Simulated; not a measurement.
System: GaN.

Input file:

```
crystal:
  lattice:
    - [3.18, 0.0, 0.0]
    - [-1.59, 2.753960784, 0.0]
    - [0.0, 0.0, 5.166]
  atoms:
    - { symbol: Ga, position: [0.6666666667, 0.3333333333, 0.5] }
    - { symbol: Ga, position: [0.3333333333, 0.6666666667, 0.0] }
    - { symbol: "N", position: [0.6666666667, 0.3333333333, 0.875] }
    - { symbol: "N", position: [0.3333333333, 0.6666666667, 0.375] }
hamiltonian:
  xc: cam_b3lyp
  pseudopotentials: { kind: paw }
kpoints:
  mp_grid: { grid: [5, 5, 3] }
scf:
  occupations: { method: fermi_dirac, width: 0.05 }
output:
  forces: true
  stress: true
  write_density: true
  write_potential: true
  elf: true
  volumetric_format: npy
relax:
  f_tol: 0.01
  max_steps: 40
  cell: { stress_tol: 0.05 }
```

Launched as:

```sh
dft run input.yaml --threads 2 --pin off --max-ram 5632MiB --backend cpu --events-out ev --progress --plain --runs-dir out
```

Below, planes, directions and counts refer to the conventional cell (a = 3.18 Å, b = 3.18 Å, c = 5.18 Å, α = 90.00°, β = 90.00°, γ = 120.00°).

The fields are those of the relaxed geometry.

Space group P6₃mc.

Theory: Kohn-Sham DFT of a periodic cell, CAM-B3LYP, built-in PAW.

Q: Predict the valence pseudo-density and electron localisation function between the atoms.

A: Ga–N (1.95 Å): ρ is about 0.76 e/Å³ halfway; the ELF peaks at about 0.90 in the valence shell of N, 0.7 Å from its nucleus, and is about 0.50 at the midpoint.

Q: Does the calculation give a band gap?

A: It is gapped, with a Kohn–Sham gap of 6.3 eV at the computed k-points (the band edges may lie off the mesh, which would make the gap smaller).

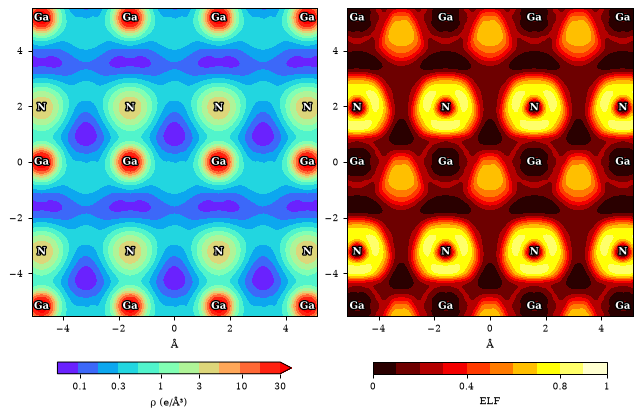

Computed valence pseudo-density and electron localisation function on the (010) plane of the conventional cell, in this order. Atoms just off the plane (Ga, 0.9 Å away and N, 0.9 Å away) can leave unmarked features too.

The density is the valence pseudo-density of a PAW calculation; it isn't the true density close to the nuclei.

Time and hardware: a run of the CAM-B3LYP cell relaxation behind this (4 atoms in its input) took 64 s of wall time on 2 threads of Intel Xeon 6975P-C (Granite Rapids), with a peak memory of 0.9 GiB. The host was shared, so the time is rough. The program was a development build.
